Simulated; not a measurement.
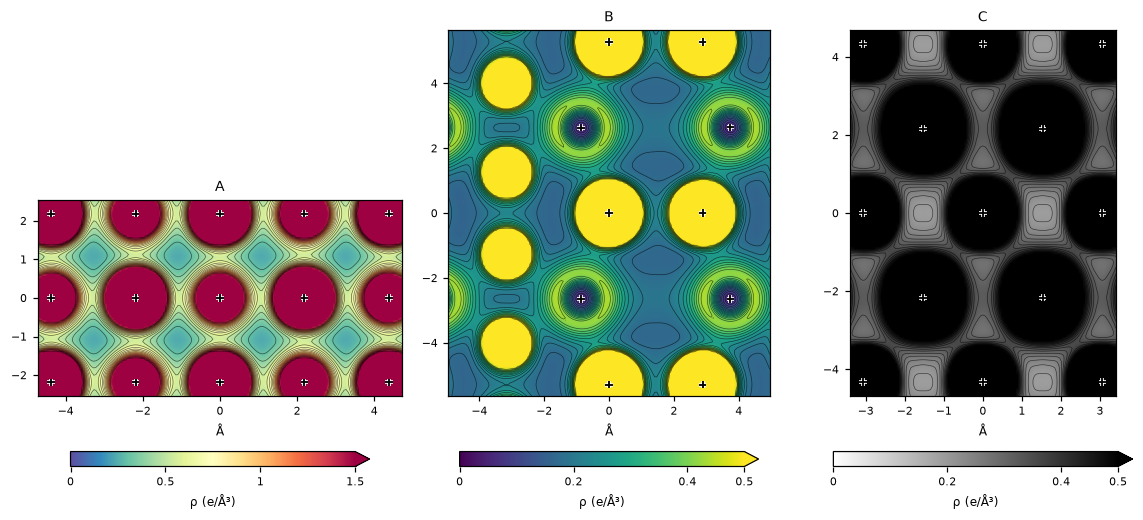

The valence pseudo-density of 3 systems, each on a plane through atoms (crosses mark nuclei in the plane).

These are results of DFT PBEsol, scalar-relativistic, plane waves, PAW, not measurements.

System 1: Hf$_{7}$ZrSi$_{4}$, the (11̄0) plane of the conventional cell. Space group Amm2; a cell that goes back to a database of computed crystals (as listed there, or changed since), not necessarily the ambient phase.

System 2: TaN, the (010) plane of the conventional cell. Space group Fm-3m.

```
Ta N
1.0
     4.37569    0.00000    0.00000
     0.00000    4.37569    0.00000
     0.00000    0.00000    4.37569
Ta N
4 4
Direct
  0.50000 0.00000 0.00000
  0.00000 0.50000 0.00000
  0.00000 0.00000 0.50000
  0.50000 0.50000 0.50000
  0.00000 0.00000 0.00000
  0.50000 0.50000 0.00000
  0.50000 0.00000 0.50000
  0.00000 0.50000 0.50000
```

System 3: TiOs, the (11̄0) plane of the conventional cell. Space group Pm-3m; computed without spin polarisation.

Q: Match each panel to its system.

A: Panel A is system 2, TaN: the plane holds Ta and N. Ta–N (2.19 Å): ρ is about 0.56 e/Å³ halfway. Panel B is system 1, Hf$_{7}$ZrSi$_{4}$: the plane holds Hf, Zr and Si. Hf–Si (2.78 Å): ρ is about 0.28 e/Å³ halfway. Panel C is system 3, TiOs: the plane holds Ti and Os. Ti–Os (2.65 Å): ρ is about 0.39 e/Å³ halfway.

Time and hardware: 3 timed runs behind this (PBEsol cell relaxation; inputs of 2 to 12 atoms) took 16 s to 13 min of wall time each, on 1 to 2 threads of Arm Neoverse V1. Launch command of the longest: `dft run input.yaml --threads 2 --pin off --max-ram 5120MiB --backend cpu --events-out ev --progress --plain --runs-dir out`. The hosts were shared, and the program was a development build.
